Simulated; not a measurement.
The cell of SiO2 (I-42d, No. 122). Origin of the cell: coordinates from a relaxation with the program, DFT PBEsol, scalar-relativistic, plane waves, PAW.

```cif
data_structure
_symmetry_space_group_name_H-M 'P 1'
_symmetry_Int_Tables_number 1
_cell_length_a 4.9807
_cell_length_b 4.9807
_cell_length_c 7.3363
_cell_angle_alpha 90.000
_cell_angle_beta 90.000
_cell_angle_gamma 90.000
_cell_volume 181.99
loop_
_atom_site_label
_atom_site_type_symbol
_atom_site_fract_x
_atom_site_fract_y
_atom_site_fract_z
_atom_site_occupancy
Si1 Si 0.00000 0.50000 0.25000 1
Si2 Si 0.50000 0.50000 0.50000 1
O1 O 0.40350 0.75000 0.62500 1
O2 O 0.75000 0.59650 0.37500 1
O3 O 0.59650 0.25000 0.62500 1
O4 O 0.25000 0.40350 0.37500 1
Si3 Si 0.50000 0.00000 0.75000 1
Si4 Si 0.00000 0.00000 0.00000 1
O5 O 0.90350 0.25000 0.12500 1
O6 O 0.25000 0.09650 0.87500 1
O7 O 0.09650 0.75000 0.12500 1
O8 O 0.75000 0.90350 0.87500 1
```

At each point the valence sum V of a Na+ ion is computed from the anions within 5 Å (s = exp((R0 − d)/b), R0 fitted to published crystal structures with b = 0.37 Å; R0: Na+–O 1.774 Å). Points too close to the other cations are excluded (2.3 Å from Si). Na+ is a guest here, not part of the formula. This is an empirical screen for pathways, not an energy calculation.

Q: Along which directions could Na+ move by this screen?

A: From a mismatch of about 0.10 v.u. the regions form a three-dimensional network. These are grid estimates, good to about 0.1 v.u.

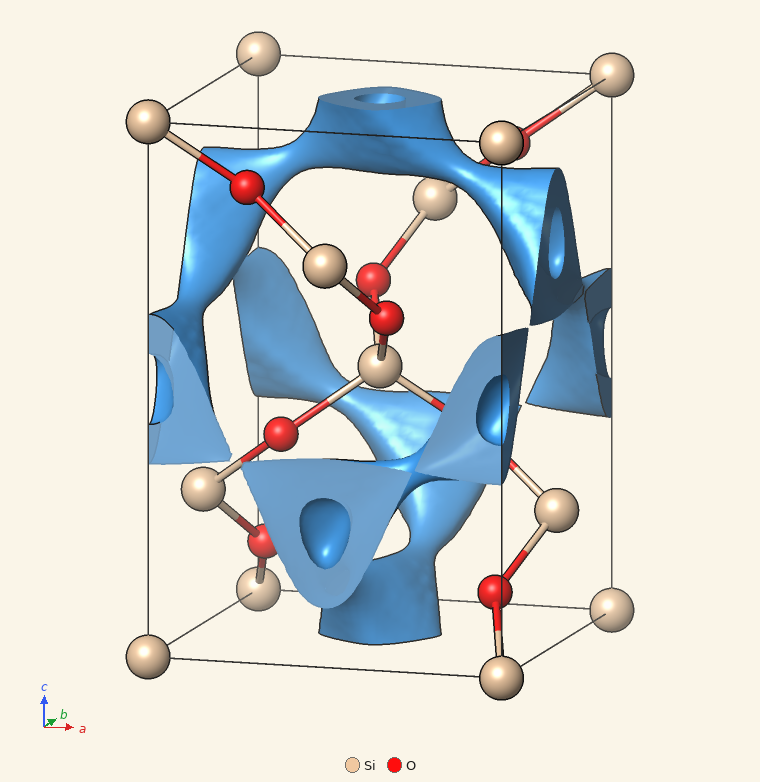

Bond-valence mismatch map for Na+ in SiO₂ (I-42d, No. 122): the blue surface encloses the points where |V − 1| < 0.2 v.u. (1×1×1 cells, view slightly off an axis). Pale faces close the region where the drawn box cuts it. At this level they form a three-dimensional network.
